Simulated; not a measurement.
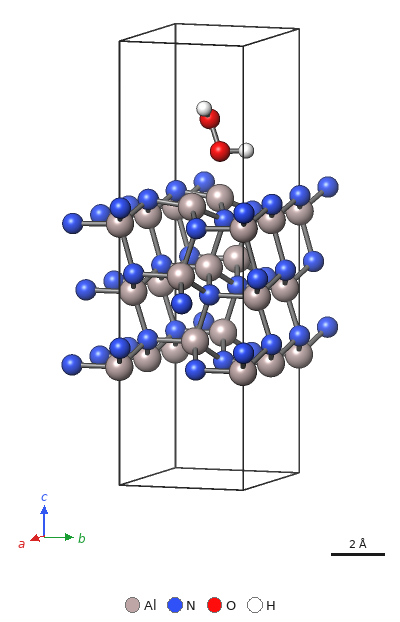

*The input geometry (ball-and-stick view of the cell of the calculation, with the vacuum cut short, seen slightly off an axis; bonded neighbours outside the cell are drawn too).*

Al6HN6O: geometry relaxation (part 1 of 4)

System: Al6HN6O (slab, 28 atoms in the cell).
Method: DFT PBE+D3(BJ), scalar-relativistic, plane waves, PAW, no spin polarisation.

The structure derives from an entry of the Crystallography Open Database. The input holds or restrains some coordinates. It belongs to a series of runs on one base structure; here: 1 H2O2 a cell, donor, over a hollow N-Al-N site.

Input file
```yaml
crystal:
  lattice:
    - [6.2188310403, 0.0, 0.0]
    - [0.0, 4.9787845624, 0.0]
    - [0.0, 0.0, 25.9647766065]
  atoms:
    - { symbol: Al, position: [0.5, 0.9984424904, 0.3081097181] }
    - { symbol: Al, position: [0.0, 0.9984424904, 0.3081097181] }
    - { symbol: "N", position: [0.5, 0.6165575096, 0.3081097181] }
    - { symbol: "N", position: [0.0, 0.6165575096, 0.3081097181] }
    - { symbol: Al, position: [0.75, 0.4984424904, 0.34268005] }
    - { symbol: Al, position: [0.25, 0.4984424904, 0.34268005] }
    - { symbol: "N", position: [0.75, 0.1165575096, 0.34268005] }
    - { symbol: "N", position: [0.25, 0.1165575096, 0.34268005] }
    - { symbol: Al, position: [0.75, 0.9984424904, 0.4118207137] }
    - { symbol: Al, position: [0.25, 0.9984424904, 0.4118207137] }
    - { symbol: "N", position: [0.75, 0.6165575096, 0.4118207137] }
    - { symbol: "N", position: [0.25, 0.6165575096, 0.4118207137] }
    - { symbol: Al, position: [0.0, 0.4965143227, 0.4445258055] }
    - { symbol: Al, position: [0.5, 0.4965143227, 0.4445258055] }
    - { symbol: "N", position: [0.0, 0.1162351727, 0.4453860356] }
    - { symbol: "N", position: [0.5, 0.1162351727, 0.4453860356] }
    - { symbol: Al, position: [0.0, 1.0043883611, 0.5181049849] }
    - { symbol: Al, position: [0.5, 1.0043883611, 0.5181049849] }
    - { symbol: "N", position: [0.0, 0.6226809138, 0.5155919928] }
    - { symbol: "N", position: [0.5, 0.6226809138, 0.5155919928] }
    - { symbol: Al, position: [0.25, 0.4727364244, 0.5400273929] }
    - { symbol: Al, position: [0.75, 0.4727364244, 0.5400273929] }
    - { symbol: "N", position: [0.25, 0.1199543021, 0.54827911] }
    - { symbol: "N", position: [0.75, 0.1199543021, 0.54827911] }
    - { symbol: O, position: [0.794521644, 0.6382651295, 0.6713188746] }
    - { symbol: O, position: [0.8333333333, 0.7384572135, 0.6253065396] }
    - { symbol: H, position: [0.932775159, 0.6545663863, 0.6900673509] }
    - { symbol: H, position: [0.7727192538, 0.9225412072, 0.6263618154] }
basis:
  ecutwfc: 420
kpoints:
  mp_grid: { grid: [3, 3, 1] }
hamiltonian:
  xc: pbe
  dispersion: d3bj
scf:
  occupations: { method: gaussian, width: 0.05 }
output:
  forces: true
  eigenvalues: true
  write_density: true
  write_potential: true
  elf: true
  volumetric_format: npy
relax:
  adjacent_minimum: "off"
  f_tol: 0.04
  max_steps: 100
  constraints: [{ sites: [0, 1, 2, 3, 4, 5, 6, 7, 8, 9, 10, 11] }]
efield:
  axis: 3
  dipole_correction: true
  ramp_width: 0.04
```

Command:
```bash
dft run input.yaml --threads 2 --pin off --max-ram 6144MiB --backend cpu --events-out ev --progress --plain --runs-dir out
```

The program's output
```
Engine: dft, aarch64-unknown-linux-gnu
Pseudopotentials: kind: paw
Pseudopotential: Al, paw, valence charge 3, recommended cutoff 420 eV (normal), Al.paw
Pseudopotential: N, paw, valence charge 5, recommended cutoff 420 eV (normal), N.paw
Pseudopotential: O, paw, valence charge 6, recommended cutoff 420 eV (normal), O.paw
Pseudopotential: H, paw, valence charge 1, recommended cutoff 420 eV (normal), H.paw
Functional definition: PBE
  parameter kappa = 0.804
  parameter beta = 0.06672455060314922
  exchange = pbe_x(kappa = kappa, mu = beta*pi^2/3)
  correlation = pbe_c(beta = beta)
Crystal: 28 atoms, lattice volume = 803.927 Å³
Basis set: ecut = 420 eV, 15767 PW (Γ), exchange–correlation on 90×72×360 points (8 copies of the dense FFT grid, shifted against one another)
Bands: 83, of which v1, the nominal top of the filled ones, is band 55 counted from 1 (54 counted from 0)
Symmetry: 1 space group operations
Space group: P1 (ITA 1), of the structure as read, at distance tolerance 9.3e-5 Å
k-points: 5 of 9 (time reversal used)
Non-local potential: Al, projectors of the file, l = 0: 2, l = 1: 2, l = 2: 1
Non-local potential: N, projectors of the file, l = 0: 2, l = 1: 2, l = 2: 1
Non-local potential: O, projectors of the file, l = 0: 2, l = 1: 2, l = 2: 1
Non-local potential: H, projectors of the file, l = 0: 2, l = 1: 1
PAW form: soft (Blöchl's): semilocal exchange-correlation on the pseudo side does not see the compensation charge
PAW one-centre angular grid: Al, 110 points (default); XC on 64 Gauss nodes
PAW one-centre angular grid: N, 110 points (default); XC on 64 Gauss nodes
PAW one-centre angular grid: O, 110 points (default); XC on 64 Gauss nodes
PAW one-centre angular grid: H, 110 points (default); XC on 64 Gauss nodes
Initial density: superposition of atomic densities (neutral atoms: chi_scale 0, normalization atom), corrected by the library's trained network
Initial wavefunctions: pseudopotential atomic-orbital guess
Functional: x = pbe(κ = 0.804, μ = 0.2195149727645171), c = pbe(β = 0.06672455060314922)
SCF iter   1: F=—  HF=-12250.192709 eV  |F-HF|=—  |Δ(HF+E_count)|=         —  Δρ=2.38e-3  dr2=4.34e-2  ethr=1.77e-3  p=0.018 e·Å  D=3.96e-3 V/Å  ΔV_dip=-0.10 eV  dr2_dipole=6.49e-3  V_vac-E_F(+/−)=4.05/4.15 eV  ⟨swp⟩=8.0  Hψ=2313  notcnv=0  defer=86
efield: sawtooth ramp at fractional position 0.9791 (placed from the atoms, in the widest stretch of the axis that holds none; the zero of the levels goes with the place), width 0.0400; the density the first Hamiltonian is built on has a dipole p = 0.018 e·Å; the dipole correction subtracts the counter field D = 3.96e-3 V/Å, which shifts the + side's vacuum level by -0.10 eV against the − side's; the planar-averaged density in the ramp window peaks in size at 7.9e-6 e/Å³
preconditioner: auto → Resta (q_TF=auto, 1.958 Å⁻¹)  ε∞=2.4  [insulator: Δε(μ)=1.509 eV  Ē_g=11.692 eV  σ=0.050 eV  W_gap=1.00  n_scr=104 (ndim 8)  ℏωp=13.6 eV  f_vac=0.579  D(μ)=0.00/eV (n_scr^D=0)  ε∞_Penn≈2.4  vacuum switching on, ρ_ref=9.9e-3 e/Å³]
SCF iter   2: F=—  HF=-12250.185555 eV  |F-HF|=—  |Δ(HF+E_count)|=   7.15e-3  Δρ=1.31e-3  dr2=1.20e-2  ethr=3.95e-5  p=0.094 e·Å  D=2.11e-2 V/Å  ΔV_dip=-0.55 eV  dr2_dipole=3.91e-4  V_vac-E_F(+/−)=3.68/4.23 eV  ⟨swp⟩=2.0  Hψ=779  notcnv=0  defer=116
SCF iter   3: F=—  HF=-12250.184730 eV  |F-HF|=—  |Δ(HF+E_count)|=   8.25e-4  Δρ=7.47e-4  dr2=4.52e-3  ethr=1.09e-5  p=0.122 e·Å  D=2.74e-2 V/Å  ΔV_dip=-0.71 eV  dr2_dipole=6.40e-5  V_vac-E_F(+/−)=3.49/4.20 eV  ⟨swp⟩=2.0  Hψ=535  notcnv=0  defer=116
SCF iter   4: F=—  HF=-12250.184664 eV  |F-HF|=—  |Δ(HF+E_count)|=   6.60e-5  Δρ=2.46e-4  dr2=5.97e-4  ethr=4.11e-6  p=0.137 e·Å  D=3.09e-2 V/Å  ΔV_dip=-0.80 eV  dr2_dipole=3.40e-5  V_vac-E_F(+/−)=3.42/4.22 eV  ⟨swp⟩=2.0  Hψ=626  notcnv=0  defer=116
SCF iter   5: F=—  HF=-12250.184612 eV  |F-HF|=—  |Δ(HF+E_count)|=   5.29e-5  Δρ=7.96e-5  dr2=4.61e-5  ethr=5.43e-7  p=0.143 e·Å  D=3.21e-2 V/Å  ΔV_dip=-0.83 eV  dr2_dipole=4.51e-7  V_vac-E_F(+/−)=3.38/4.22 eV  ⟨swp⟩=2.0  Hψ=570  notcnv=0  defer=116
SCF iter   6: F=-12250.184617 eV  HF=-12250.184622 eV  |F-HF|=4.15e-6  |Δ(HF+E_count)|=   9.95e-6  Δρ=3.55e-5  dr2=9.83e-6  ethr=3.64e-8  p=0.143 e·Å  D=3.22e-2 V/Å  ΔV_dip=-0.84 eV  dr2_dipole=6.21e-8  V_vac-E_F(+/−)=3.38/4.22 eV  ⟨swp⟩=36.2  Hψ=5875  notcnv=0
SCF 1 converged in 6 iterations: F = -12250.184617 eV  dr2 = 9.83e-6
  greatest PAW one-centre occupation: 0.868 electrons in one spin orbital (limit 2), on the O atom at site 24 (counted from 0), in its partial waves of l = 0
relax step   1: F+E_penalty+E_count = -12250.18461738 eV  Δ(F+E_penalty+E_count) = +0.000e0 eV  max|allowed force component| = 5.207e0 eV/Å  Δτ_max = 0.0000 Å  (6 SCF iters, dr2 threshold 4.00e-5 eV, accepted)
Initial density: handed on by an earlier stage of this run
Initial wavefunctions: those handed on with the density
iter 1 solved again at ethr=1.99e-4 eV; its pass at ethr=3.10e-3 eV (dr2=2.18e-1 eV) is discarded
SCF iter   1: F=—  HF=-12250.693214 eV  |F-HF|=—  |Δ(HF+E_count)|=         —  Δρ=1.00e-2  dr2=2.19e-1  ethr=1.99e-4  p=0.143 e·Å  D=3.22e-2 V/Å  ΔV_dip=-0.84 eV  dr2_dipole=1.09e-5  V_vac-E_F(+/−)=3.38/4.22 eV  ⟨swp⟩=2.0  Hψ=1721  notcnv=0  defer=115
efield: sawtooth ramp at fractional position 0.9791 (handed on by an earlier solve), width 0.0400; the density the first Hamiltonian is built on has a dipole p = 0.143 e·Å; the dipole correction subtracts the counter field D = 3.22e-2 V/Å, which shifts the + side's vacuum level by -0.84 eV against the − side's; the planar-averaged density in the ramp window peaks in size at 7.2e-7 e/Å³
preconditioner: auto → Resta (q_TF=auto, 1.958 Å⁻¹)  ε∞=2.4  [insulator: Δε(μ)=1.553 eV  Ē_g=11.522 eV  σ=0.050 eV  W_gap=1.00  n_scr=104 (ndim 8)  ℏωp=13.6 eV  f_vac=0.581  D(μ)=0.00/eV (n_scr^D=0)  ε∞_Penn≈2.4  vacuum switching on, ρ_ref=9.6e-3 e/Å³]
SCF iter   2: F=—  HF=-12250.681558 eV  |F-HF|=—  |Δ(HF+E_count)|=   1.17e-2  Δρ=4.74e-3  dr2=4.21e-2  ethr=1.99e-4  p=0.142 e·Å  D=3.20e-2 V/Å  ΔV_dip=-0.83 eV  dr2_dipole=5.79e-5  V_vac-E_F(+/−)=3.39/4.22 eV  ⟨swp⟩=3.0  Hψ=607  notcnv=0  defer=115
SCF iter   3: F=—  HF=-12250.685752 eV  |F-HF|=—  |Δ(HF+E_count)|=   4.19e-3  Δρ=1.34e-3  dr2=6.61e-3  ethr=3.83e-5  p=0.133 e·Å  D=2.99e-2 V/Å  ΔV_dip=-0.78 eV  dr2_dipole=1.01e-4  V_vac-E_F(+/−)=3.44/4.22 eV  ⟨swp⟩=2.0  Hψ=777  notcnv=0  defer=118
SCF iter   4: F=—  HF=-12250.685165 eV  |F-HF|=—  |Δ(HF+E_count)|=   5.87e-4  Δρ=2.28e-4  dr2=3.36e-4  ethr=6.01e-6  p=0.139 e·Å  D=3.13e-2 V/Å  ΔV_dip=-0.81 eV  dr2_dipole=8.47e-6  V_vac-E_F(+/−)=3.41/4.22 eV  ⟨swp⟩=2.0  Hψ=592  notcnv=0  defer=118
SCF iter   5: F=—  HF=-12250.685176 eV  |F-HF|=—  |Δ(HF+E_count)|=   1.11e-5  Δρ=1.10e-4  dr2=9.17e-5  ethr=9.09e-8  p=0.137 e·Å  D=3.09e-2 V/Å  ΔV_dip=-0.80 eV  dr2_dipole=5.83e-7  V_vac-E_F(+/−)=3.42/4.22 eV  ⟨swp⟩=26.0  Hψ=5020  notcnv=0
SCF iter   6: F=-12250.685170 eV  HF=-12250.685169 eV  |F-HF|=3.97e-7  |Δ(HF+E_count)|=   6.50e-6  Δρ=2.83e-5  dr2=5.53e-6  ethr=8.34e-8  p=0.137 e·Å  D=3.09e-2 V/Å  ΔV_dip=-0.80 eV  dr2_dipole=1.33e-7  V_vac-E_F(+/−)=3.42/4.22 eV  ⟨swp⟩=17.4  Hψ=4154  notcnv=0
SCF 2 converged in 6 iterations: F = -12250.685170 eV  dr2 = 5.53e-6
  greatest PAW one-centre occupation: 0.869 electrons in one spin orbital (limit 2), on the O atom at site 24 (counted from 0), in its partial waves of l = 0
relax step   2: F+E_penalty+E_count = -12250.68516982 eV  Δ(F+E_penalty+E_count) = -5.006e-1 eV  max|allowed force component| = 2.073e0 eV/Å  Δτ_max = 0.1946 Å  (6 SCF iters, dr2 threshold 1.00e-4 eV, accepted)
[... from here on the SCF iterations and repeated set-up lines of each step are left out, up to the last step ...]
SCF 3 converged in 6 iterations: F = -12250.985341 eV  dr2 = 8.56e-6
relax step   3: F+E_penalty+E_count = -12250.98534075 eV  Δ(F+E_penalty+E_count) = -3.002e-1 eV  max|allowed force component| = 4.810e-1 eV/Å  Δτ_max = 0.1951 Å  (6 SCF iters, dr2 threshold 1.00e-4 eV, accepted)
SCF 4 converged in 7 iterations: F = -12251.207837 eV  dr2 = 1.44e-6
relax step   4: F+E_penalty+E_count = -12251.20783660 eV  Δ(F+E_penalty+E_count) = -2.225e-1 eV  max|allowed force component| = 6.377e-1 eV/Å  Δτ_max = 0.1993 Å  (7 SCF iters, dr2 threshold 1.45e-5 eV, accepted)
SCF 5 converged in 6 iterations: F = -12251.381033 eV  dr2 = 1.52e-5
relax step   5: F+E_penalty+E_count = -12251.38103311 eV  Δ(F+E_penalty+E_count) = -1.732e-1 eV  max|allowed force component| = 9.334e-1 eV/Å  Δτ_max = 0.1947 Å  (6 SCF iters, dr2 threshold 2.54e-5 eV, accepted)
SCF 6 converged in 6 iterations: F = -12251.638514 eV  dr2 = 1.42e-5
relax step   6: F+E_penalty+E_count = -12251.63851391 eV  Δ(F+E_penalty+E_count) = -2.575e-1 eV  max|allowed force component| = 1.286e0 eV/Å  Δτ_max = 0.1945 Å  (6 SCF iters, dr2 threshold 1.00e-4 eV, accepted)
SCF 7 converged in 6 iterations: F = -12252.007397 eV  dr2 = 1.12e-5
relax step   7: F+E_penalty+E_count = -12252.00739679 eV  Δ(F+E_penalty+E_count) = -3.689e-1 eV  max|allowed force component| = 1.359e0 eV/Å  Δτ_max = 0.1947 Å  (6 SCF iters, dr2 threshold 1.00e-4 eV, accepted)
SCF 8 converged in 6 iterations: F = -12252.188561 eV  dr2 = 9.09e-6
relax step   8: F+E_penalty+E_count = -12252.18856068 eV  Δ(F+E_penalty+E_count) = -1.812e-1 eV  max|allowed force component| = 3.075e0 eV/Å  Δτ_max = 0.1952 Å  (6 SCF iters, dr2 threshold 1.00e-4 eV, accepted)
SCF 9 converged in 6 iterations: F = -12252.452519 eV  dr2 = 6.98e-6
relax step   9: F+E_penalty+E_count = -12252.45251876 eV  Δ(F+E_penalty+E_count) = -2.640e-1 eV  max|allowed force component| = 1.406e0 eV/Å  Δτ_max = 0.2000 Å  (6 SCF iters, dr2 threshold 1.00e-4 eV, accepted)
SCF 10 converged in 6 iterations: F = -12252.575431 eV  dr2 = 8.76e-6
relax step  10: F+E_penalty+E_count = -12252.57543091 eV  Δ(F+E_penalty+E_count) = -1.229e-1 eV  max|allowed force component| = 6.778e-1 eV/Å  Δτ_max = 0.1928 Å  (6 SCF iters, dr2 threshold 1.00e-4 eV, accepted)
SCF 11 converged in 5 iterations: F = -12252.630166 eV  dr2 = 5.91e-5
relax step  11: F+E_penalty+E_count = -12252.63016592 eV  Δ(F+E_penalty+E_count) = -5.474e-2 eV  max|allowed force component| = 3.616e-1 eV/Å  Δτ_max = 0.2000 Å  (5 SCF iters, dr2 threshold 9.61e-5 eV, accepted)
SCF 12 converged in 6 iterations: F = -12252.660409 eV  dr2 = 2.75e-6
relax step  12: F+E_penalty+E_count = -12252.66040882 eV  Δ(F+E_penalty+E_count) = -3.024e-2 eV  max|allowed force component| = 2.744e-1 eV/Å  Δτ_max = 0.1928 Å  (6 SCF iters, dr2 threshold 3.04e-5 eV, accepted)
SCF 13 converged in 6 iterations: F = -12252.676776 eV  dr2 = 2.82e-6
relax step  13: F+E_penalty+E_count = -12252.67677639 eV  Δ(F+E_penalty+E_count) = -1.637e-2 eV  max|allowed force component| = 6.423e-1 eV/Å  Δτ_max = 0.1964 Å  (6 SCF iters, dr2 threshold 2.14e-5 eV, accepted)
SCF 14 converged in 6 iterations: F = -12252.698836 eV  dr2 = 4.13e-6
relax step  14: F+E_penalty+E_count = -12252.69883595 eV  Δ(F+E_penalty+E_count) = -2.206e-2 eV  max|allowed force component| = 2.620e-1 eV/Å  Δτ_max = 0.2000 Å  (6 SCF iters, dr2 threshold 1.00e-4 eV, accepted)
SCF 15 converged in 6 iterations: F = -12252.717137 eV  dr2 = 4.16e-6
relax step  15: F+E_penalty+E_count = -12252.71713690 eV  Δ(F+E_penalty+E_count) = -1.830e-2 eV  max|allowed force component| = 6.636e-1 eV/Å  Δτ_max = 0.1952 Å  (6 SCF iters, dr2 threshold 1.14e-5 eV, accepted)
SCF 16 converged in 5 iterations: F = -12252.742822 eV  dr2 = 6.09e-5
relax step  16: F+E_penalty+E_count = -12252.74282194 eV  Δ(F+E_penalty+E_count) = -2.569e-2 eV  max|allowed force component| = 5.662e-1 eV/Å  Δτ_max = 0.1966 Å  (5 SCF iters, dr2 threshold 7.32e-5 eV, accepted)
SCF 17 converged in 5 iterations: F = -12252.771799 eV  dr2 = 3.70e-5
relax step  17: F+E_penalty+E_count = -12252.77179944 eV  Δ(F+E_penalty+E_count) = -2.898e-2 eV  max|allowed force component| = 4.620e-1 eV/Å  Δτ_max = 0.1927 Å  (5 SCF iters, dr2 threshold 1.00e-4 eV, accepted)
SCF 18 converged in 5 iterations: F = -12252.801049 eV  dr2 = 3.91e-5
relax step  18: F+E_penalty+E_count = -12252.80104921 eV  Δ(F+E_penalty+E_count) = -2.925e-2 eV  max|allowed force component| = 4.848e-1 eV/Å  Δτ_max = 0.1946 Å  (5 SCF iters, dr2 threshold 1.00e-4 eV, accepted)
SCF 19 converged in 5 iterations: F = -12252.829867 eV  dr2 = 4.64e-5
relax step  19: F+E_penalty+E_count = -12252.82986715 eV  Δ(F+E_penalty+E_count) = -2.882e-2 eV  max|allowed force component| = 5.305e-1 eV/Å  Δτ_max = 0.1950 Å  (5 SCF iters, dr2 threshold 1.00e-4 eV, accepted)
SCF 20 converged in 6 iterations: F = -12252.865257 eV  dr2 = 5.14e-6
relax step  20: F+E_penalty+E_count = -12252.86525683 eV  Δ(F+E_penalty+E_count) = -3.539e-2 eV  max|allowed force component| = 4.326e-1 eV/Å  Δτ_max = 0.2000 Å  (6 SCF iters, dr2 threshold 1.00e-4 eV, accepted)
SCF 21 converged in 6 iterations: F = -12252.903091 eV  dr2 = 5.35e-6
relax step  21: F+E_penalty+E_count = -12252.90309054 eV  Δ(F+E_penalty+E_count) = -3.783e-2 eV  max|allowed force component| = 2.365e-1 eV/Å  Δτ_max = 0.1947 Å  (6 SCF iters, dr2 threshold 1.00e-4 eV, accepted)
SCF 22 converged in 6 iterations: F = -12252.943595 eV  dr2 = 6.09e-6
relax step  22: F+E_penalty+E_count = -12252.94359464 eV  Δ(F+E_penalty+E_count) = -4.050e-2 eV  max|allowed force component| = 3.289e-1 eV/Å  Δτ_max = 0.1951 Å  (6 SCF iters, dr2 threshold 1.67e-5 eV, accepted)
SCF 23 converged in 6 iterations: F = -12253.002597 eV  dr2 = 8.33e-6
relax step  23: F+E_penalty+E_count = -12253.00259686 eV  Δ(F+E_penalty+E_count) = -5.900e-2 eV  max|allowed force component| = 2.181e-1 eV/Å  Δτ_max = 0.1950 Å  (6 SCF iters, dr2 threshold 3.23e-5 eV, accepted)
SCF 24 converged in 6 iterations: F = -12253.068664 eV  dr2 = 7.91e-6
relax step  24: F+E_penalty+E_count = -12253.06866370 eV  Δ(F+E_penalty+E_count) = -6.607e-2 eV  max|allowed force component| = 2.091e-1 eV/Å  Δτ_max = 0.1953 Å  (6 SCF iters, dr2 threshold 2.09e-5 eV, accepted)
SCF 25 converged in 6 iterations: F = -12253.132160 eV  dr2 = 8.03e-6
relax step  25: F+E_penalty+E_count = -12253.13216002 eV  Δ(F+E_penalty+E_count) = -6.350e-2 eV  max|allowed force component| = 1.367e-1 eV/Å  Δτ_max = 0.1903 Å  (6 SCF iters, dr2 threshold 1.92e-5 eV, accepted)
SCF 26 converged in 7 iterations: F = -12253.175517 eV  dr2 = 2.26e-6
relax step  26: F+E_penalty+E_count = -12253.17551711 eV  Δ(F+E_penalty+E_count) = -4.336e-2 eV  max|allowed force component| = 1.172e-1 eV/Å  Δτ_max = 0.1950 Å  (7 SCF iters, dr2 threshold 7.99e-6 eV, accepted)
SCF 27 converged in 8 iterations: F = -12253.187891 eV  dr2 = 1.05e-7
relax step  27: F+E_penalty+E_count = -12253.18789090 eV  Δ(F+E_penalty+E_count) = -1.237e-2 eV  max|allowed force component| = 6.212e-2 eV/Å  Δτ_max = 0.1001 Å  (8 SCF iters, dr2 threshold 5.87e-6 eV, accepted)
SCF 28 converged in 9 iterations: F = -12253.194225 eV  dr2 = 1.44e-8
relax step  28: F+E_penalty+E_count = -12253.19422485 eV  Δ(F+E_penalty+E_count) = -6.334e-3 eV  max|allowed force component| = 2.521e-1 eV/Å  Δτ_max = 0.1678 Å  (9 SCF iters, accepted)
SCF 29 converged in 4 iterations: F = -12253.195317 eV  dr2 = 1.22e-5
relax step  29: F+E_penalty+E_count = -12253.19531740 eV  Δ(F+E_penalty+E_count) = -1.093e-3 eV  max|allowed force component| = 5.390e-2 eV/Å  Δτ_max = 0.0119 Å  (4 SCF iters, dr2 threshold 1.79e-5 eV, accepted)
SCF 30 converged in 6 iterations: F = -12253.195485 eV  dr2 = 3.80e-8
relax step  30: F+E_penalty+E_count = -12253.19548513 eV  Δ(F+E_penalty+E_count) = -1.677e-4 eV  max|allowed force component| = 4.987e-2 eV/Å  Δτ_max = 0.0085 Å  (6 SCF iters, accepted)
```

Time and hardware: the PBE+D3(BJ) relaxation behind this (28 atoms in its input) needed 15 min on 2 threads of Arm Neoverse V1, with a peak memory of 1.3 GiB. The host was shared, so the time is rough. The program was a development build.
